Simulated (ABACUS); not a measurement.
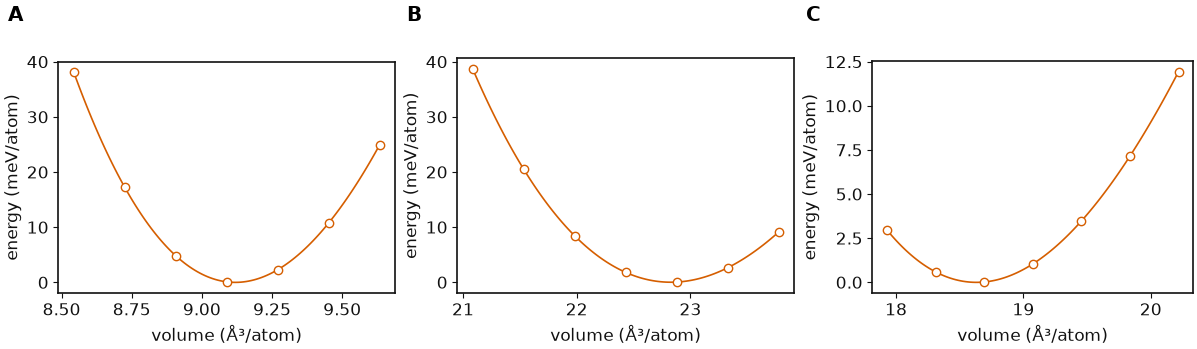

Each panel shows the energy against volume for one of these solids: KF, Fm-3m (No. 225); NbB₂, P6/mmm (No. 191); SnS₂, P-3m1 (No. 164).

Computed with ABACUS 3.10.1: DFT in plane waves or numerical atomic orbitals with pseudopotentials, no spin polarisation; energies at scaled volumes of the given cell, shape and fractions fixed, counted from the fit's minimum, third-order Birch-Murnaghan fit. Level: PBEsol.

Question: Match the panels to the solids.

Answer: A is NbB₂ (energy from 0.09 meV/atom to 38.10 meV/atom, V0 9.119 Å³/atom, B0 302 GPa); B is SnS₂ (energy from 0.03 meV/atom to 38.69 meV/atom, V0 22.83 Å³/atom, B0 80.1 GPa); C is KF (energy from 0.02 meV/atom to 11.93 meV/atom, V0 18.63 Å³/atom, B0 33.3 GPa).

For NbB₂, limits of the calculation: shape and atomic fractions are frozen while scaling, which makes layered, chain and framework solids too stiff.

For SnS₂, limits of the calculation: shape and atomic fractions are frozen while scaling, which makes layered, chain and framework solids too stiff.

Time and hardware: 24 timed runs behind this (PBEsol equation of state; inputs of 2 to 3 atoms) needed 5.7 to 88 s of wall time each (median 12 s), on 4 MPI ranks of Intel Xeon 6975P-C (Granite Rapids) or Intel Xeon Platinum 8259CL (Skylake/Cascade Lake). Launch command: `OMP_NUM_THREADS=1 mpirun -np 4 abacus > log`. The hosts were shared, so the times are rough.
